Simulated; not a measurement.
# Si5C4: geometry relaxation (part 1 of 3)

System: Si5C4 (slab, 9 atoms in the cell).
Method: DFT PBE, scalar-relativistic, plane waves, PAW, PAW set soft_1, spin-polarised.

The structure derives from an entry of the Crystallography Open Database. The input holds or restrains some coordinates. Forces given for the steps count only the free coordinates. Figures and captions count atoms from 1; the log counts them from 0 in places.

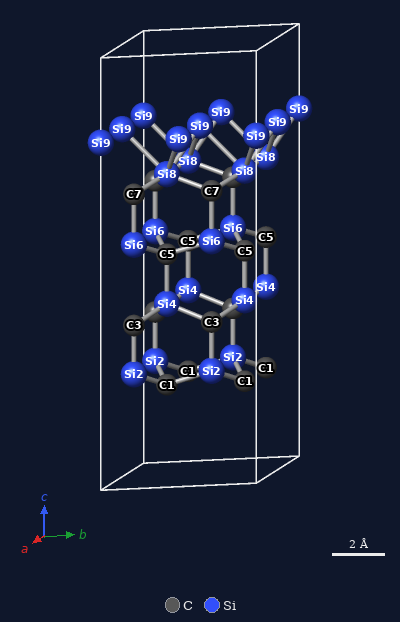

Figure 1. The starting structure (ball-and-stick view of the 2 × 2 repeat of the cell, with the vacuum cut short, seen slightly off an axis; atoms are numbered from 1 in the order of the input). An atom can appear more than once, as a periodic image.

**Input**
```yaml
crystal:
  lattice:
    - [3.0920147376, 0.0, 0.0]
    - [-1.5460073688, 2.6777633116, 0.0]
    - [0.0, 0.0, 23.7337369325]
  atoms:
    - { symbol: C, position: [0.3333333333, 0.6666666667, 0.1685364598] }
    - { symbol: Si, position: [0.6666666667, 0.3333333333, 0.1950726408] }
    - { symbol: C, position: [0.6666666667, 0.3333333333, 0.2754269373] }
    - { symbol: Si, position: [0.3333333333, 0.6666666667, 0.3019631184] }
    - { symbol: C, position: [0.3333333333, 0.6666666667, 0.3835939576] }
    - { symbol: Si, position: [0.6666666667, 0.3333333333, 0.4085742396] }
    - { symbol: C, position: [0.6666666667, 0.3333333333, 0.4915758428] }
    - { symbol: Si, position: [0.3333333333, 0.6666666667, 0.5154576781] }
    - { symbol: Si, position: [1.0, 1.0, 0.5859433894], spin: 2.0 }
basis:
  ecutwfc: 420
kpoints:
  mp_grid: { grid: [9, 9, 1] }
hamiltonian:
  xc: pbe
  pseudopotentials: { kind: paw, paw: { folder: soft_1 } }
scf:
  occupations: { method: gaussian, width: 0.05 }
output:
  forces: true
  eigenvalues: true
  populations: true
magnetization:
  spin_polarized: true
relax:
  adjacent_minimum: "off"
  f_tol: 0.025
  max_steps: 16
  constraints: [{ sites: [0, 1, 2, 3, 4, 5, 6, 7] }, { sites: [8], fix: xy }]
efield:
  axis: 3
  dipole_correction: true
  ramp_width: 0.04
```

Hardware: 1 thread of Intel Xeon @ 2.50GHz (Skylake/Cascade Lake), 32 GiB of memory available, shared host.

Command:
```bash
dft run input.yaml --threads 1 --pin off --max-ram 3072MiB --backend cpu --events-out ev --progress --plain --runs-dir out
```

**Log**
```
Engine: dft, x86_64-unknown-linux-gnu
Pseudopotentials: kind: paw
Pseudopotential: C, paw, valence charge 4, recommended cutoff 420 eV (normal), [file]
Pseudopotential: Si, paw, valence charge 4, recommended cutoff 420 eV (normal), [file]
Functional definition: PBE
  parameter kappa = 0.804
  parameter beta = 0.06672455060314922
  exchange = pbe_x(kappa = kappa, mu = beta*pi^2/3)
  correlation = pbe_c(beta = beta)
Crystal: 9 atoms, lattice volume = 196.508 Å³
Basis set: ecut = 420 eV, 3799 PW (Γ), exchange–correlation on 48×48×320 points (8 copies of the dense FFT grid, shifted against one another)
Bands: 28, of which v1, the nominal top of the filled ones, is band 18 counted from 1 (17 counted from 0)
Symmetry: 6 space group operations
k-points: 12 of 81 (time reversal used)
Non-local potential: C, projectors of the file, l = 0: 2, l = 1: 2, l = 2: 1
Non-local potential: Si, projectors of the file, l = 0: 2, l = 1: 2, l = 2: 1
PAW form: soft (Blöchl's): semilocal exchange-correlation on the pseudo side does not see the compensation charge
PAW one-centre angular grid: C, 110 points (default); XC on 64 Gauss nodes
PAW one-centre angular grid: Si, 110 points (default); XC on 64 Gauss nodes
Initial density: superposition of atomic densities (neutral atoms: chi_scale 0, normalization atom)
Starting moments: Σ|m| = 2 μB on 1 of 9 sites
Initial wavefunctions: pseudopotential atomic-orbital guess
Functional: x = pbe(κ = 0.804, μ = 0.2195149727645171), c = pbe(β = 0.06672455060314922)
SCF iter   1: F=—  HF=-4187.354853 eV  |F-HF|=—  |Δ(HF+E_count)|=         —  Δρ=5.40e-2 (↑5.40e-2 ↓4.99e-2)  dr2=7.48e1  dr2_m=2.13e-1  M=0.765 μB ∫|m|=0.767 μB  β_m=0.30  ethr=3.10e-3  p=-0.000 e·Å  D=-7.78e-8 V/Å  ΔV_dip=0.00 eV  dr2_dipole=4.45e1  V_vac-E_F(+/−)=7.59/7.59 eV  ⟨swp⟩=10.6  Hψ=5060  notcnv=0  defer=10
efield: sawtooth ramp at fractional position 0.8572 (placed from the atoms, in the widest stretch of the axis that holds none; the zero of the levels goes with the place), width 0.0400; the density the first Hamiltonian is built on has a dipole p = -0.000 e·Å; the dipole correction subtracts the counter field D = -7.78e-8 V/Å, which shifts the + side's vacuum level by +0.00 eV against the − side's; the planar-averaged density in the ramp window peaks in size at 1.3e-7 e/Å³
preconditioner: auto → none  [insulator: Δε(μ)=0.129 eV  Ē_g=11.807 eV  σ=0.050 eV  W_gap=0.90  n_scr=14 (ndim 8)  ℏωp=15.9 eV  f_vac=0.418  D(μ)=0.73/eV (n_scr^D=6)  ε∞_Penn≈2.8]
SCF iter   2: F=—  HF=-4806.445405 eV  |F-HF|=—  |Δ(HF+E_count)|=    6.19e2  Δρ=1.73e-1 (↑1.66e-1 ↓1.73e-1)  dr2=1.71e4  dr2_m=9.83e-2  M=0.933 μB ∫|m|=0.942 μB  β_m=0.30  ethr=3.10e-3  p=2.949 e·Å  D=2.72e0 V/Å  ΔV_dip=-64.45 eV  dr2_dipole=1.86e4  V_vac-E_F(+/−)=-13.08/51.37 eV  ⟨swp⟩=30.4  Hψ=18243  notcnv=0  defer=171  κ⁻¹=1.0e0(r=1)
preconditioner: auto → LDOS  [metal: Δε(μ)=0.004 eV  Ē_g=15.522 eV  σ=0.050 eV  W_gap=0.04  n_scr=14 (ndim 8)  ℏωp=15.5 eV  f_vac=0.425  D(μ)=2.36/eV (n_scr^D=10)]
spin=Collinear: LDOS preconditioning applied to the charge; magnetization (m = ρ↑ − ρ↓) channel mixes plain (no charge-response kernel on spin).
SCF iter   3: F=—  HF=-4200.258907 eV  |F-HF|=—  |Δ(HF+E_count)|=    6.06e2  Δρ=5.79e-2 (↑5.41e-2 ↓5.79e-2)  dr2=7.50e2  dr2_m=4.74e-2  M=0.158 μB ∫|m|=0.228 μB  β_m=0.30  ethr=3.10e-3  p=0.453 e·Å  D=4.17e-1 V/Å  ΔV_dip=-9.91 eV  dr2_dipole=5.29e2  V_vac-E_F(+/−)=3.39/13.23 eV  ⟨swp⟩=17.9  Hψ=9106  notcnv=0  defer=90  κ⁻¹=5.0e-3(r=2)
SCF iter   4: F=—  HF=-4180.927384 eV  |F-HF|=—  |Δ(HF+E_count)|=    1.93e1  Δρ=2.63e-2 (↑2.63e-2 ↓2.61e-2)  dr2=1.16e1  dr2_m=1.36e-2  M=0.306 μB ∫|m|=0.311 μB  β_m=0.30  ethr=3.10e-3  p=-0.019 e·Å  D=-1.73e-2 V/Å  ΔV_dip=0.41 eV  dr2_dipole=1.93e0  V_vac-E_F(+/−)=8.81/8.43 eV  ⟨swp⟩=9.7  Hψ=3724  notcnv=0  defer=91  κ⁻¹=3.1e-5(r=3)
SCF iter   5: F=—  HF=-4179.309646 eV  |F-HF|=—  |Δ(HF+E_count)|=    1.62e0  Δρ=1.04e-2 (↑1.04e-2 ↓1.00e-2)  dr2=3.15e0  dr2_m=1.05e-2  M=0.213 μB ∫|m|=0.277 μB  β_m=0.30  ethr=3.10e-3  p=-0.101 e·Å  D=-9.31e-2 V/Å  ΔV_dip=2.21 eV  dr2_dipole=2.77e0  V_vac-E_F(+/−)=9.43/7.28 eV  ⟨swp⟩=7.9  Hψ=2303  notcnv=0  defer=67  κ⁻¹=1.8e-5(r=4)
SCF iter   6: F=—  HF=-4179.326540 eV  |F-HF|=—  |Δ(HF+E_count)|=   1.69e-2  Δρ=1.18e-2 (↑1.04e-2 ↓1.18e-2)  dr2=2.02e1  dr2_m=8.09e-3  M=0.115 μB ∫|m|=0.145 μB  β_m=0.42  ethr=3.10e-3  p=-0.068 e·Å  D=-6.29e-2 V/Å  ΔV_dip=1.49 eV  dr2_dipole=1.34e1  V_vac-E_F(+/−)=8.58/7.14 eV  ⟨swp⟩=5.3  Hψ=1323  notcnv=0  defer=65
Mixer restart at iter 6: flushing history
spin-set hold released at iteration 6 (site moments contracting): the magnetisation degrees of freedom join the quasi-Newton model from the next iteration; the mixer history was flushed
SCF iter   7: F=—  HF=-4179.215895 eV  |F-HF|=—  |Δ(HF+E_count)|=   1.11e-1  Δρ=9.09e-3 (↑8.42e-3 ↓9.09e-3)  dr2=1.33e1  dr2_m=4.36e-3  M=0.054 μB ∫|m|=0.124 μB  β_m=0.65  ethr=3.10e-3  p=-0.027 e·Å  D=-2.50e-2 V/Å  ΔV_dip=0.59 eV  dr2_dipole=8.99e0  V_vac-E_F(+/−)=7.62/7.06 eV  ⟨swp⟩=2.8  Hψ=912  notcnv=0  defer=48
density mixer auto → msr1: a metal under ldos (density of states about μ 1.08 of a free-electron gas's, 14 screened modes)
SCF iter   8: F=—  HF=-4179.096584 eV  |F-HF|=—  |Δ(HF+E_count)|=   1.19e-1  Δρ=5.25e-3 (↑3.52e-3 ↓5.25e-3)  dr2=4.10e0  dr2_m=2.65e-3  M=-0.146 μB ∫|m|=0.158 μB  β_m=0.73  ethr=3.10e-3  p=0.086 e·Å  D=7.89e-2 V/Å  ΔV_dip=-1.87 eV  dr2_dipole=3.17e0  V_vac-E_F(+/−)=4.84/6.71 eV  ⟨swp⟩=5.0  Hψ=1077  notcnv=0  defer=70
SCF iter   9: F=—  HF=-4179.079447 eV  |F-HF|=—  |Δ(HF+E_count)|=   1.71e-2  Δρ=3.62e-3 (↑2.27e-3 ↓3.62e-3)  dr2=4.86e-1  dr2_m=1.27e-2  M=-0.264 μB ∫|m|=0.342 μB  β_m=0.68  ethr=3.10e-3  p=0.076 e·Å  D=7.03e-2 V/Å  ΔV_dip=-1.67 eV  dr2_dipole=3.42e-1  V_vac-E_F(+/−)=5.06/6.73 eV  ⟨swp⟩=2.1  Hψ=943  notcnv=0  defer=51
SCF iter  10: F=—  HF=-4179.187093 eV  |F-HF|=—  |Δ(HF+E_count)|=   1.08e-1  Δρ=8.59e-3 (↑8.59e-3 ↓6.07e-3)  dr2=8.28e-1  dr2_m=9.31e-2  M=-0.861 μB ∫|m|=1.076 μB  β_m=0.57  ethr=1.35e-3  p=0.075 e·Å  D=6.86e-2 V/Å  ΔV_dip=-1.63 eV  dr2_dipole=6.61e-1  V_vac-E_F(+/−)=5.00/6.62 eV  ⟨swp⟩=2.8  Hψ=842  notcnv=0  defer=54
SCF iter  11: F=—  HF=-4179.283445 eV  |F-HF|=—  |Δ(HF+E_count)|=   9.64e-2  Δρ=6.36e-3 (↑6.36e-3 ↓2.89e-3)  dr2=9.51e-1  dr2_m=3.68e-2  M=-0.896 μB ∫|m|=1.181 μB  β_m=0.70  ethr=1.35e-3  p=0.067 e·Å  D=6.21e-2 V/Å  ΔV_dip=-1.47 eV  dr2_dipole=7.66e-1  V_vac-E_F(+/−)=5.05/6.52 eV  ⟨swp⟩=3.0  Hψ=905  notcnv=0  defer=58
SCF iter  12: F=—  HF=-4179.330883 eV  |F-HF|=—  |Δ(HF+E_count)|=   4.74e-2  Δρ=2.37e-3 (↑2.37e-3 ↓2.20e-3)  dr2=7.61e-1  dr2_m=1.17e-3  M=-0.807 μB ∫|m|=1.291 μB  β_m=0.98  ethr=1.35e-3  p=0.056 e·Å  D=5.12e-2 V/Å  ΔV_dip=-1.22 eV  dr2_dipole=6.24e-1  V_vac-E_F(+/−)=4.96/6.18 eV  ⟨swp⟩=3.8  Hψ=1120  notcnv=0  defer=56
SCF iter  13: F=—  HF=-4179.326991 eV  |F-HF|=—  |Δ(HF+E_count)|=   3.89e-3  Δρ=1.86e-3 (↑1.86e-3 ↓1.01e-3)  dr2=2.80e-1  dr2_m=1.10e-3  M=-0.683 μB ∫|m|=1.321 μB  β_m=0.99  ethr=1.35e-3  p=0.047 e·Å  D=4.30e-2 V/Å  ΔV_dip=-1.02 eV  dr2_dipole=2.28e-1  V_vac-E_F(+/−)=4.99/6.02 eV  ⟨swp⟩=1.5  Hψ=733  notcnv=0  defer=58
SCF iter  14: F=—  HF=-4179.324617 eV  |F-HF|=—  |Δ(HF+E_count)|=   2.37e-3  Δρ=1.67e-3 (↑1.67e-3 ↓7.30e-4)  dr2=2.09e-1  dr2_m=7.14e-4  M=-0.664 μB ∫|m|=1.329 μB  β_m=0.78  ethr=7.79e-4  p=0.044 e·Å  D=4.02e-2 V/Å  ΔV_dip=-0.95 eV  dr2_dipole=1.74e-1  V_vac-E_F(+/−)=5.00/5.95 eV  ⟨swp⟩=2.4  Hψ=771  notcnv=0  defer=61
SCF iter  15: F=—  HF=-4179.319536 eV  |F-HF|=—  |Δ(HF+E_count)|=   5.08e-3  Δρ=1.25e-3 (↑1.25e-3 ↓6.02e-4)  dr2=1.15e-1  dr2_m=8.77e-4  M=-0.637 μB ∫|m|=1.330 μB  β_m=0.67  ethr=5.81e-4  p=0.034 e·Å  D=3.17e-2 V/Å  ΔV_dip=-0.75 eV  dr2_dipole=8.70e-2  V_vac-E_F(+/−)=4.99/5.74 eV  ⟨swp⟩=2.6  Hψ=761  notcnv=0  defer=60
SCF iter  16: F=—  HF=-4179.315812 eV  |F-HF|=—  |Δ(HF+E_count)|=   3.72e-3  Δρ=1.73e-3 (↑1.73e-3 ↓8.90e-4)  dr2=8.75e-2  dr2_m=2.87e-3  M=-0.633 μB ∫|m|=1.318 μB  β_m=0.84  ethr=3.18e-4  p=0.037 e·Å  D=3.45e-2 V/Å  ΔV_dip=-0.82 eV  dr2_dipole=6.92e-2  V_vac-E_F(+/−)=5.01/5.82 eV  ⟨swp⟩=2.3  Hψ=738  notcnv=0  defer=59
SCF iter  17: F=—  HF=-4179.316018 eV  |F-HF|=—  |Δ(HF+E_count)|=   2.06e-4  Δρ=8.48e-4 (↑8.48e-4 ↓4.94e-4)  dr2=1.40e-2  dr2_m=7.62e-4  M=-0.585 μB ∫|m|=1.325 μB  β_m=0.92  ethr=2.43e-4  p=0.032 e·Å  D=2.92e-2 V/Å  ΔV_dip=-0.69 eV  dr2_dipole=1.06e-2  V_vac-E_F(+/−)=5.02/5.72 eV  ⟨swp⟩=2.8  Hψ=834  notcnv=0  defer=67
SCF iter  18: F=—  HF=-4179.316574 eV  |F-HF|=—  |Δ(HF+E_count)|=   5.56e-4  Δρ=1.92e-4 (↑1.92e-4 ↓1.71e-4)  dr2=3.73e-3  dr2_m=2.51e-5  M=-0.570 μB ∫|m|=1.332 μB  β_m=0.95  ethr=3.88e-5  p=0.028 e·Å  D=2.62e-2 V/Å  ΔV_dip=-0.62 eV  dr2_dipole=2.76e-3  V_vac-E_F(+/−)=5.03/5.65 eV  ⟨swp⟩=3.2  Hψ=994  notcnv=0  defer=63
SCF iter  19: F=—  HF=-4179.316501 eV  |F-HF|=—  |Δ(HF+E_count)|=   7.27e-5  Δρ=9.85e-5 (↑9.85e-5 ↓3.96e-5)  dr2=1.65e-4  dr2_m=3.96e-6  M=-0.560 μB ∫|m|=1.331 μB  β_m=0.92  ethr=1.04e-5  p=0.028 e·Å  D=2.57e-2 V/Å  ΔV_dip=-0.61 eV  dr2_dipole=8.49e-5  V_vac-E_F(+/−)=5.04/5.65 eV  ⟨swp⟩=1.9  Hψ=703  notcnv=0  defer=58
SCF iter  20: F=—  HF=-4179.316509 eV  |F-HF|=—  |Δ(HF+E_count)|=   7.40e-6  Δρ=4.54e-5 (↑4.54e-5 ↓2.88e-5)  dr2=1.16e-4  dr2_m=1.56e-6  M=-0.560 μB ∫|m|=1.331 μB  β_m=0.89  ethr=4.58e-7  p=0.028 e·Å  D=2.60e-2 V/Å  ΔV_dip=-0.62 eV  dr2_dipole=8.54e-5  V_vac-E_F(+/−)=5.03/5.65 eV  ⟨swp⟩=2.2  Hψ=927  notcnv=0  defer=57
SCF iter  21: F=-4179.316498 eV  HF=-4179.316506 eV  |F-HF|=8.68e-6  |Δ(HF+E_count)|=   2.27e-6  Δρ=1.27e-5 (↑1.27e-5 ↓7.68e-6)  dr2=5.28e-6  dr2_m=1.34e-7  M=-0.558 μB ∫|m|=1.330 μB  ethr=4.34e-8  p=0.028 e·Å  D=2.59e-2 V/Å  ΔV_dip=-0.62 eV  dr2_dipole=3.68e-6  V_vac-E_F(+/−)=5.04/5.65 eV  ⟨swp⟩=25.9  Hψ=7509  notcnv=0
SCF 1 converged in 21 iterations: F = -4179.316498 eV  dr2 = 5.28e-6
  greatest PAW one-centre occupation: 0.724 electrons in one spin orbital (limit 2), on the Si atom at site 8 (counted from 0), in its partial waves of l = 0
relax step   1: F+E_penalty+E_count = -4179.31649776 eV  Δ(F+E_penalty+E_count) = +0.000e0 eV  max|allowed force component| = 3.181e0 eV/Å  Δτ_max = 0.0000 Å  (21 SCF iters, dr2 threshold 1.56e-5 eV, accepted)
Initial density: handed on by an earlier stage of this run
Starting moments: Σ|m| = 2 μB on 1 of 9 sites; this step starts from the density that it was given
Initial wavefunctions: those handed on with the density
iter 1 solved again at ethr=1.90e-4 eV; its pass at ethr=3.10e-3 eV (dr2=6.86e-2 eV) is discarded
```

Cost: the PBE relaxation behind this (9 atoms in its input) took 1.9 min on one thread of Intel Xeon Platinum 8259CL (Skylake/Cascade Lake). The machine was shared with other jobs. The program was a development build.
